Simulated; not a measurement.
Input file:

```
crystal:
  lattice:
    - [3.9054157694, 0.0, 0.0]
    - [-1.9527078847, 3.3821892687, 0.0]
    - [0.0, 0.0, 6.4505692967]
  atoms:
    - { symbol: Si, position: [0.6666666667, 0.3333333333, 0.8745239537] }
    - { symbol: Si, position: [0.3333333333, 0.6666666667, 0.3745239537] }
    - { symbol: Ge, position: [0.6666666667, 0.3333333333, 0.5004750463] }
    - { symbol: Ge, position: [0.3333333333, 0.6666666667, 0.0004750463] }
kpoints:
  mp_grid: { grid: [12, 12, 4] }
  band_path:
    path:
      - [0.0, 0.0, 0.0]
      - [0.5, 0.0, 0.0]
      - [0.3333333333, 0.3333333333, 0.0]
      - [0.0, 0.0, 0.5]
      - [0.5, 0.0, 0.5]
      - [0.3333333333, 0.3333333333, 0.5]
      - [0.0, 0.5, 0.0]
    npoints: 1
hamiltonian:
  xc: r2scan
scf:
  occupations: { method: fixed }
  n_extra_bands: 5
output:
  forces: true
  stress: true
  eigenvalues: true
  write_density: true
  write_potential: true
  elf: true
  volumetric_format: npy
```

Command:

```sh
dft run input.yaml --threads 4 --pin off --max-ram 4608MiB --backend cpu --events-out ev --progress --plain --runs-dir out
```

Below, planes, directions and counts refer to the conventional cell (a = 3.91 Å, b = 3.91 Å, c = 6.45 Å, α = 90.00°, β = 90.00°, γ = 120.00°).

Space group P6₃mc; a structure from a database of computed crystals, not necessarily the ambient phase; started from the database structure prototype, which need not be the ambient phase.

Method: DFT, r2SCAN, plane waves, PAW.

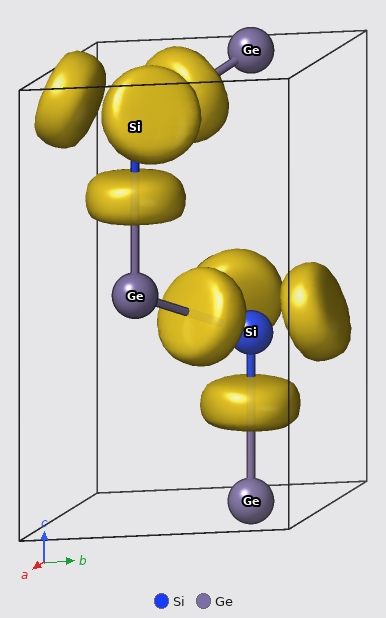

SiGe. Isosurface of the electron localisation function at 0.75 (yellow), seen slightly off an axis. Core shells and regions of very low density are left out. Sticks mark near contacts.

In a PAW calculation such maps are meaningful between the atoms, not at the nuclei.

Where are the electrons localised?

The surface consists of eight regions between bonded Ge–Si atoms (shared pairs), counted in one cell of 4 atoms. Any copies at cell faces, edges or corners count once.

Values along the shortest contacts:
Si–Ge (2.40 Å): the ELF peaks at about 0.95 between the atoms: a covalent bond.

The r2SCAN single point behind this (4 atoms in its input) took 18 s of wall time on 4 threads of Intel Xeon at 2.5 GHz (Skylake/Cascade Lake), with a peak memory of 0.58 GiB. The host was shared, and the program was a development build.
